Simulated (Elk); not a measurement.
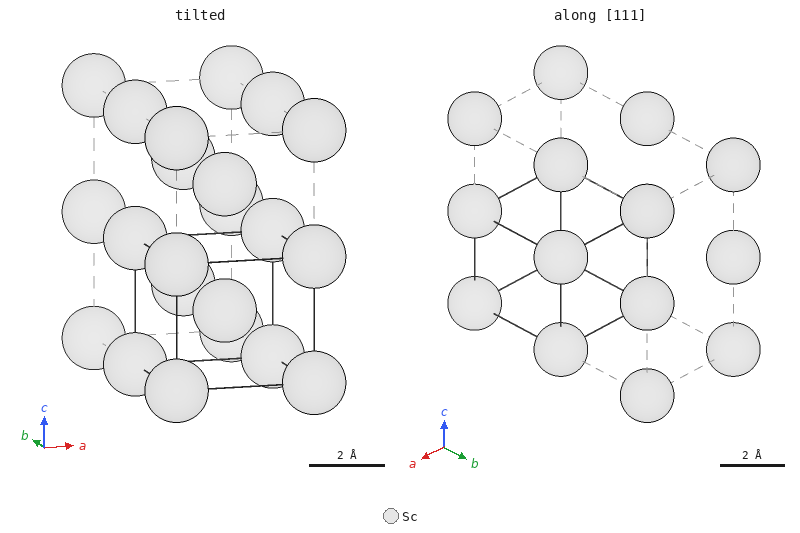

Crystal structure, spheres-only style, seen slightly off an axis and along [111]. The picture spans 1×2×2 cells, one conventional unit cell being drawn with solid lines. Cell: a = 3.834 Å, b = 3.834 Å, c = 3.435 Å, α = 90.00°, β = 90.00°, γ = 90.00°.

- The element is scandium.
- It is body-centred tetragonal, space group I4/mmm (No. 139).
- The cell holds two atoms.
- About every Sc there are ten Sc at about 3.2 to 3.4 Å.

It goes back to a structure listed in the Materials Project. Earlier steps of the study may have refined or changed the cell and positions. It was run through Elk as a DFT input.

Time and hardware: the Elk run behind this took 7 s (wall time) on one thread (processor not recorded). Command: `OMP_NUM_THREADS=1 elk`.
